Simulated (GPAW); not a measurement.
CrPdO$_{2}$

Input file:

```
from ase import Atoms
from ase.dft.bandgap import bandgap
from ase.io import write
from ase.units import Bohr, GPa
from gpaw import GPAW, PW
from gpaw.elf import elf_from_dft_calculation

atoms = Atoms(['Pd', 'Cr', 'O', 'O'],
              cell=[[1.4720562901, 0.8498920953, 6.0193976397],
                    [-1.4720562901, 0.8498920953, 6.0193976397],
                    [0.0, -1.6997841907, 6.0193976397]],
              scaled_positions=[[0.0, 0.0, 0.0],
                                [0.5, 0.5, 0.5],
                                [0.11132591, 0.11132591, 0.11132591],
                                [0.88867409, 0.88867409, 0.88867409]],
              pbc=True)
atoms.set_initial_magnetic_moments([0.0, 3.0, 0.0, 0.0])

calc = GPAW(mode=PW(800),
            xc='PBE',
            kpts={'size': (10, 10, 10), 'gamma': True},
            occupations={'name': 'fermi-dirac', 'width': 0.05},
            nbands=33,
            convergence={'density': 1e-05, 'energy': 1e-05},
            maxiter=150,
            txt='gpaw.txt')
atoms.calc = calc
energy = atoms.get_potential_energy()
forces = atoms.get_forces()
stress = atoms.get_stress()
calc.write('gs.gpw')
write('result.traj', atoms)
print(f'Energy: {energy:.6f} eV')
print('Forces (eV/A):')
print(forces.round(4))
print('Stress (GPa):', (stress / GPa).round(3))
print('Moments:', calc.get_magnetic_moments().round(3))
print('Fermi level:', round(calc.get_fermi_level(), 4), 'eV')
print(f'Gap: {bandgap(calc)[0]:.4f} eV, direct: {bandgap(calc, direct=True)[0]:.4f} eV')

# fields on the real-space grid
write('density.cube', atoms, data=calc.get_pseudo_density() * Bohr**3)
write('potential.cube', atoms, data=calc.get_electrostatic_potential())
write('spin.cube', atoms, data=(calc.get_pseudo_density(spin=0) - calc.get_pseudo_density(spin=1)) * Bohr**3)
write('elf.cube', atoms, data=elf_from_dft_calculation(calc).data)
```

Launched as:

```sh
OMP_NUM_THREADS=1 python run.py
```

Below, planes, directions and counts refer to the conventional cell (a = 2.94 Å, b = 2.94 Å, c = 18.06 Å, α = 90.00°, β = 90.00°, γ = 120.00°).

Space group R-3m; a structure from a database of computed crystals, not necessarily the ambient phase; computed pressure about 6 GPa in this cell; spin-polarised.

These are results of Kohn-Sham DFT of a periodic cell, PBE, GPAW PAW data sets (gpaw-data 1.2.1) in GPAW 26.7.0, not measurements.

In a PAW calculation such maps are meaningful between the atoms, not at the nuclei.

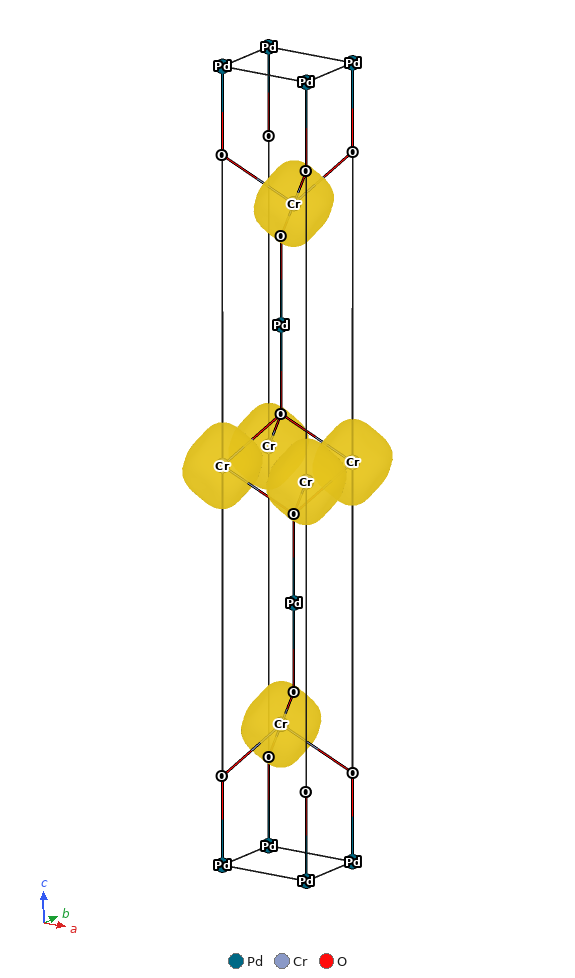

Figure 1. Isosurface of the magnetisation density (up minus down) at +0.2 e/Å³ (yellow), seen slightly off an axis. Sticks mark near contacts.

**Which atoms carry the moments, and with what signs?**

The spin density sits on Cr: +2.7 μB (×3) in one cell of 12 atoms: parallel moments, as they must be, since the calculation's own cell holds one magnetic site. The cell of the calculation (4 atoms) carries 2.8 μB of net spin moment.

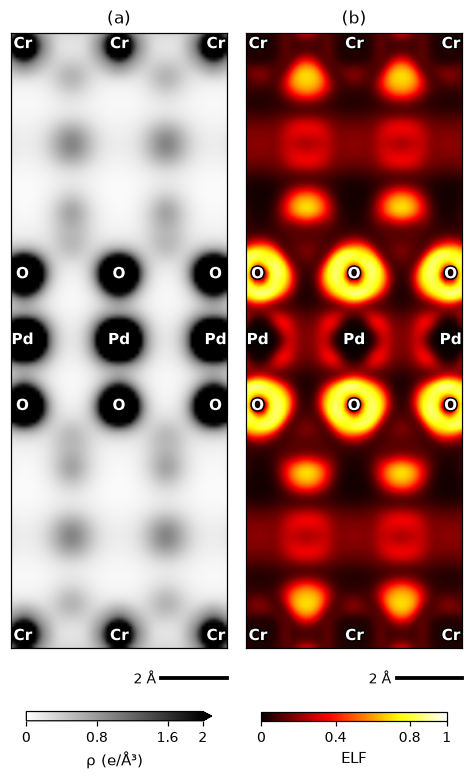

Figure 2. (a) valence charge density (pseudo); (b) electron localisation function on the (100) plane of the conventional cell.

**What do the fields say about this system?**

- Atoms in the plane: Pd, Cr and O.
- Atoms just off the plane (Pd, 0.8 Å away, Cr, 0.8 Å away and O, 0.8 Å away) can leave unmarked features too.
- Pd–O (2.01 Å): ρ at the midpoint is about 0.72 e/Å³; the ELF peaks at about 0.85 in the valence shell of O, 0.6 Å from its nucleus, and is about 0.25 at the midpoint: no localised pair shows between them.
- Between the atoms the lowest density in this plane is 0.04 e/Å³.

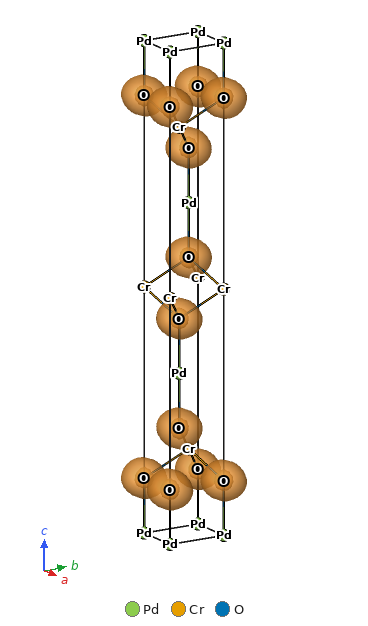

Figure 3. Isosurface of the ELF at 0.7 (orange), seen slightly off an axis. Core shells and regions of very low density are left out. Sticks mark near contacts.

**Describe the localisation domains.**

At this value the surface marks out six regions wrapped around O (the valence shell of each), counted in one cell of 12 atoms. Any copies at cell faces, edges or corners count once.


Cr–O (1.97 Å): the ELF peaks at about 0.85 in the valence shell of O, 0.6 Å from its nucleus, and is about 0.20 at the midpoint: no shared electron pair shows on this line.

The PBE single point behind this (4 atoms in its input) took 15 min (wall time) on one thread of Intel Xeon 6975P-C (Granite Rapids). The host was shared, so the time is rough.
